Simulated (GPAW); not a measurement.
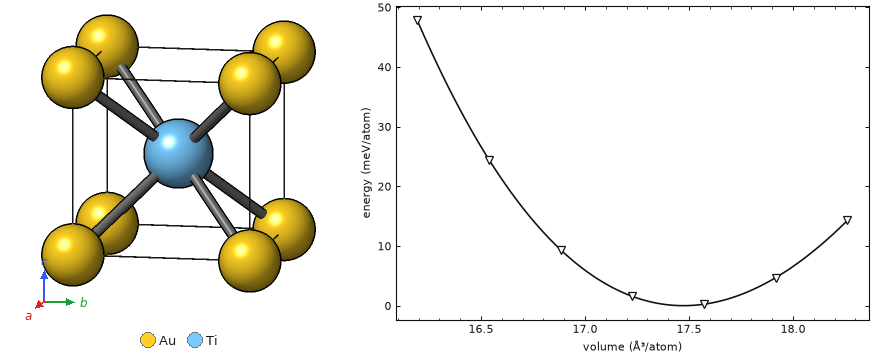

The figure shows the energy against volume for TiAu, space group Pm-3m (No. 221). The conventional cell is drawn beside the plot.

Structure:
```xyz
2
Lattice="3.2540 0.0000 0.0000 0.0000 3.2540 0.0000 0.0000 0.0000 3.2540" Properties=species:S:1:pos:R:3 pbc="T T T"
Au    0.0000    0.0000    0.0000
Ti    1.6270    1.6270    1.6270
```

Calculation (GPAW 26.7.0): PAW DFT in plane waves, on a grid or in atomic orbitals, no spin polarisation; energies at scaled volumes of the given cell, shape and fractions fixed, counted from the fit's minimum, third-order Birch-Murnaghan fit. Level: PBE.

```
         setting                                 value
          k mesh                                 8×8×8
     occupations                           Fermi–Dirac
  smearing width                               0.05 eV
      potentials  GPAW PAW data sets (gpaw data 1.2.1)
     wave cutoff                                600 eV
program settings                              basis pw
```

This calculation gives: equilibrium volume 17.47 Å³/atom and bulk modulus 140 GPa.

Now Au is replaced by Ru on all its sites, which gives TiRu in the same structure. The second calculation uses k mesh 9×9×9. Predict the effect.

The equilibrium volume falls from 17.47 to 14.67 Å³/atom (−16 %) and the bulk modulus rises from 140 to 213 GPa (+52 %).

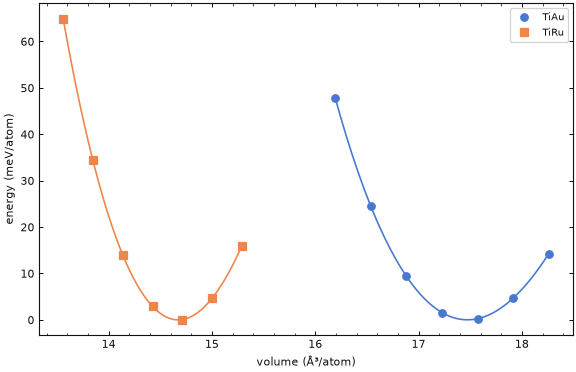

The two results together.

For TiAu, limits of the calculation: spin-orbit coupling left out, heavy elements.

V0 and the bulk modulus come from third-order Birch–Murnaghan fits.

Cost: of two timed runs behind this (PBE equation of state; inputs of 2 atoms), the shorter took 94 s of wall time and the longer 3.6 min, on one thread of Arm Neoverse N1 or Arm Neoverse V2. The hosts were shared with other jobs.
